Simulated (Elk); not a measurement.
**Optical-spectrum calculation of CoSi (part 2 of 2)**

CoSi (Pm-3m, 2 atoms in the cell); DFT, PBE, all-electron APW+lo, Dirac cores, scalar-relativistic bands with second-variational spin-orbit coupling (Elk 11.2.3 (patched build)); R·Gmax 8, 12×12×12 k-mesh. The structure derives from a Materials Project entry. It belongs to a series of runs on one base structure; here: absorption at the Co L2,3 edge.

Geometry of the input (Å; fractional positions):
```
2.7813  0.0000  0.0000
0.0000  2.7813  0.0000
0.0000  0.0000  2.7813
Co 0.0000  0.0000  0.0000
Si 0.5000  0.5000  0.5000
```

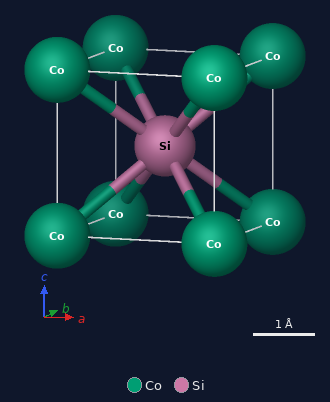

The structure as given in the input (ball-and-stick view of the cell of the calculation, seen slightly off an axis).

INFO.OUT, continued:
```
Maximum angular momentum used for
 APW functions            :   10
 outer part of muffin-tin :    7
 inner part of muffin-tin :    3

Total nuclear charge    :   -41.00000000
Total core charge       :    16.00000000
Total valence charge    :    25.00000000
Total excess charge     :    0.000000000
Total electronic charge :    41.00000000

Effective Wigner radius, rₛ :   0.9455718250

Number of empty states         :     28
Total number of valence states :     82
Total number of core states    :     16

Third-order local-orbitals added for an l without core states : T
Total number of local-orbitals :     32

Exchange-correlation functional :     20     0     0
 Perdew-Burke-Ernzerhof, Phys. Rev. Lett. 77, 3865 (1996)
 gradient requirement :    1
 generalised gradient approximation (GGA)

Smearing type :    3
 Fermi-Dirac
Smearing width :   0.1000000000E-01
Effective electronic temperature (K) :    3157.750248

Mixing type :    3
 Broyden mixing, J. Phys. A: Math. Gen. 17, L317 (1984)

Kohn-Sham potential initialised from atomic data

┌──────────────────────────────┐
│ Self-consistent loop started │
└──────────────────────────────┘

┌─────────────────┐
│ Loop number : 1 │
└─────────────────┘

Energies :
 Fermi                       :     0.33759559219905
 sum of occupied eigenvalues :     -959.85016375122
 electron kinetic            :      1704.5162302613
 core electron kinetic       :      1173.2830369912
 Coulomb                     :     -3307.5903675411
 Coulomb potential           :     -2553.3394879004
 nuclear-nuclear             :     -307.34290749800
 electron-nuclear            :     -3457.0844535917
 Hartree                     :      456.83699354862
 Madelung                    :     -2030.9206235909
 xc potential                :     -110.95540249152
 xc effective B-field        :    -0.34421153229243E-01
 external B-field            :      0.0000000000000
 exchange                    :     -78.960042804454
 correlation                 :     -1.8682093112604
 electron entropic           :    -0.78024359990332E-02
 total energy                :     -1683.9101918315
 (external B-field energy excluded from total)

Charges :
 core                        :    16.00000000
 valence                     :    25.00000000
 interstitial                :    3.212051013
 muffin-tins (core leakage)
  species : 1 (Co)
   atom 1                    :    26.14310778     (  0.1523407947E-02)
  species : 2 (Si)
   atom 1                    :    11.64484121     (  0.3946672558E-02)
 total in muffin-tins        :    37.78794899
 total calculated charge     :    40.99437597
 total charge                :    41.00000000
 error                       :   0.5624027758E-02

Moments :
 interstitial                :  -0.1451550382
 muffin-tins
  species : 1 (Co)
   atom 1                    :    1.151321440
  species : 2 (Si)
   atom 1                    :  -0.6376667232E-01
 total in muffin-tins        :    1.087554767
 total moment                :   0.9423997292

┌─────────────────┐
│ Loop number : 2 │
└─────────────────┘

Energies :
 Fermi                       :     0.33912656044554
 sum of occupied eigenvalues :     -959.79194278090
 electron kinetic            :      1705.0483783822
 core electron kinetic       :      1173.3793083632
 Coulomb                     :     -3307.4998937186
 Coulomb potential           :     -2553.4365246926
 nuclear-nuclear             :     -307.34290749800
 electron-nuclear            :     -3456.8041574259
 Hartree                     :      456.64717120531
 Madelung                    :     -2030.7816313723
 xc potential                :     -111.35353499026
 xc effective B-field        :    -0.34499371234323E-01
 external B-field            :      0.0000000000000
 exchange                    :     -78.949808572278
 correlation                 :     -1.8681634938982
 electron entropic           :    -0.77982482204132E-02
 total energy                :     -1683.2772856508
 (external B-field energy excluded from total)

Charges :
 core                        :    16.00000000
 valence                     :    25.00000000
 interstitial                :    3.217017385
 muffin-tins (core leakage)
  species : 1 (Co)
   atom 1                    :    26.13351176     (  0.1524743972E-02)
  species : 2 (Si)
   atom 1                    :    11.64947085     (  0.3942586466E-02)
 total in muffin-tins        :    37.78298261
 total calculated charge     :    40.99437908
 total charge                :    41.00000000
 error                       :   0.5620915940E-02

Moments :
 interstitial                :  -0.1450506125
 muffin-tins
  species : 1 (Co)
   atom 1                    :    1.152641486
  species : 2 (Si)
   atom 1                    :  -0.6376117108E-01
 total in muffin-tins        :    1.088880315
 total moment                :   0.9438297026

RMS change in Kohn-Sham potential (target) :    2.676201093     (  0.1000000000E-05)
Absolute change in total energy (target)   :   0.6329061807     (  0.1000000000E-04)

[... loops left out ...]

┌──────────────────┐
│ Loop number : 45 │
└──────────────────┘

Energies :
 Fermi                       :     0.44954925789302
 sum of occupied eigenvalues :     -955.50509663087
 electron kinetic            :      1703.9721245689
 core electron kinetic       :      1173.4164238478
 Coulomb                     :     -3306.7846141457
 Coulomb potential           :     -2554.8283787054
 nuclear-nuclear             :     -307.34290749800
 electron-nuclear            :     -3453.9137516864
 Hartree                     :      454.47204503866
 Madelung                    :     -2029.3704247930
 xc potential                :     -104.64884249379
 xc effective B-field        :    -0.53294725713303E-09
 external B-field            :      0.0000000000000
 exchange                    :     -78.827103027549
 correlation                 :     -1.8683011517703
 electron entropic           :    -0.12087047623593E-01
 total energy                :     -1683.5199808038
 (external B-field energy excluded from total)

Charges :
 core                        :    16.00000000
 valence                     :    25.00000000
 interstitial                :    3.248306028
 muffin-tins (core leakage)
  species : 1 (Co)
   atom 1                    :    25.98307827     (  0.1521959891E-02)
  species : 2 (Si)
   atom 1                    :    11.76861570     (  0.3677651135E-02)
 total in muffin-tins        :    37.75169397
 total calculated charge     :    40.99466867
 total charge                :    41.00000000
 error                       :   0.5331332815E-02

Moments :
 interstitial                :   0.8484898042E-05
 muffin-tins
  species : 1 (Co)
   atom 1                    :  -0.1317168000E-03
  species : 2 (Si)
   atom 1                    :   0.1015541699E-06
 total in muffin-tins        :  -0.1316152458E-03
 total moment                :  -0.1231303478E-03

RMS change in Kohn-Sham potential (target) :   0.2123906692E-06 (  0.1000000000E-05)
Absolute change in total energy (target)   :   0.2840190064E-05 (  0.1000000000E-04)

Convergence targets achieved

┌──────────────────┐
│ Loop number : 46 │
└──────────────────┘

Energies :
 Fermi                       :     0.44954925746117
 sum of occupied eigenvalues :     -955.50509664480
 electron kinetic            :      1703.9721246732
 core electron kinetic       :      1173.4164238353
 Coulomb                     :     -3306.7846142812
 Coulomb potential           :     -2554.8283787208
 nuclear-nuclear             :     -307.34290749800
 electron-nuclear            :     -3453.9137519425
 Hartree                     :      454.47204515934
 Madelung                    :     -2029.3704249208
 xc potential                :     -104.64884259656
 xc effective B-field        :    -0.53199249971758E-09
 external B-field            :      0.0000000000000
 exchange                    :     -78.827103035364
 correlation                 :     -1.8683011517831
 electron entropic           :    -0.12087047606013E-01
 total energy                :     -1683.5199808428
 (external B-field energy excluded from total)

Charges :
 core                        :    16.00000000
 valence                     :    25.00000000
 interstitial                :    3.248306026
 muffin-tins (core leakage)
  species : 1 (Co)
   atom 1                    :    25.98307828     (  0.1521959888E-02)
  species : 2 (Si)
   atom 1                    :    11.76861570     (  0.3677651142E-02)
 total in muffin-tins        :    37.75169397
 total calculated charge     :    40.99466867
 total charge                :    41.00000000
 error                       :   0.5331332819E-02

Moments :
 interstitial                :   0.8470456266E-05
 muffin-tins
  species : 1 (Co)
   atom 1                    :  -0.1316150862E-03
  species : 2 (Si)
   atom 1                    :   0.1030471530E-06
 total in muffin-tins        :  -0.1315120390E-03
 total moment                :  -0.1230415828E-03

┌──────────────────────────────┐
│ Self-consistent loop stopped │
└──────────────────────────────┘

Warning : the lowest level lies among the core levels :   -27.92803192      -2.894031943

Warning : core states of species 1 leak from the muffin-tin :   0.1521959888E-02

Warning : core states of species 2 leak from the muffin-tin :   0.3677651142E-02

Warning : degenerate sets left as the solver has them : 266

Wrote STATE.OUT
```

File LINENGY.OUT:
```
Species : 1 (Co), atom : 1
 APW functions :
  l = 0, energy derivative = 0 :   0.1500000000
  l = 1, energy derivative = 0 :   0.1500000000
  l = 2, energy derivative = 0 :   0.1500000000
  l = 3, energy derivative = 0 :   0.1500000000
  l = 4, energy derivative = 0 :   0.1500000000
  l = 5, energy derivative = 0 :   0.1500000000
  l = 6, energy derivative = 0 :   0.1500000000
  l = 7, energy derivative = 0 :   0.1500000000
  l = 8, energy derivative = 0 :   0.1500000000
  l = 9, energy derivative = 0 :   0.1500000000
  l = 10, energy derivative = 0 :   0.1500000000
 local-orbital functions :
  l.o. = 1, l = 0, energy derivative = 0 :   0.1500000000
  l.o. = 1, l = 0, energy derivative = 1 :   0.1500000000
  l.o. = 2, l = 1, energy derivative = 0 :   0.1500000000
  l.o. = 2, l = 1, energy derivative = 1 :   0.1500000000
  l.o. = 3, l = 2, energy derivative = 0 :   0.1500000000
  l.o. = 3, l = 2, energy derivative = 1 :   0.1500000000
  l.o. = 4, l = 1, energy derivative = 0 :   0.1500000000
  l.o. = 4, l = 1, energy derivative = 0 :   -1.698766218
  l.o. = 5, l = 2, energy derivative = 0 :   0.1500000000
  l.o. = 5, l = 2, energy derivative = 0 :   0.4214121025
  l.o. = 6, l = 1, energy derivative = 0 :   0.1500000000
  l.o. = 6, l = 1, energy derivative = 0 :   -27.56888338
  l.o. = 7, l = 1, energy derivative = 0 :   0.1500000000
  l.o. = 7, l = 1, energy derivative = 1 :   0.1500000000
  l.o. = 7, l = 1, energy derivative = 2 :   0.1500000000
  l.o. = 8, l = 2, energy derivative = 0 :   0.1500000000
  l.o. = 8, l = 2, energy derivative = 1 :   0.1500000000
  l.o. = 8, l = 2, energy derivative = 2 :   0.1500000000

Species : 2 (Si), atom : 1
 APW functions :
  l = 0, energy derivative = 0 :   0.1500000000
  l = 1, energy derivative = 0 :   0.1500000000
  l = 2, energy derivative = 0 :   0.1500000000
  l = 3, energy derivative = 0 :   0.1500000000
  l = 4, energy derivative = 0 :   0.1500000000
  l = 5, energy derivative = 0 :   0.1500000000
  l = 6, energy derivative = 0 :   0.1500000000
  l = 7, energy derivative = 0 :   0.1500000000
  l = 8, energy derivative = 0 :   0.1500000000
  l = 9, energy derivative = 0 :   0.1500000000
  l = 10, energy derivative = 0 :   0.1500000000
 local-orbital functions :
  l.o. = 1, l = 0, energy derivative = 0 :   0.1500000000
  l.o. = 1, l = 0, energy derivative = 1 :   0.1500000000
  l.o. = 2, l = 1, energy derivative = 0 :   0.1500000000
  l.o. = 2, l = 1, energy derivative = 1 :   0.1500000000
```

Results in brief:

```tsv
quantity	value
outcome	converged
space group (tolerance 0.01 Å)	Pm-3m (221)
total energy	−1683.519981 hartree
Fermi energy	0.449549 hartree
wall time	38 min
peak memory	0.23 GiB
```

Remarks:

The electronic state found may not be the lowest one. Warnings of the run: spin-orbit splittings by the second variation are low, by 9 per cent in xenon's p shell and 22 in radon's: local-orbitals by j (lorbdm 7 and 8, zora) mend levels alone; the lowest level lies among the core levels :   -27.92803192      -2.894031943 is it the species file's wish, or a core state in the basis a second time?; core states of species 1 leak from the muffin-tin; core states of species 2 leak from the muffin-tin; degenerate sets left as the solver has them.
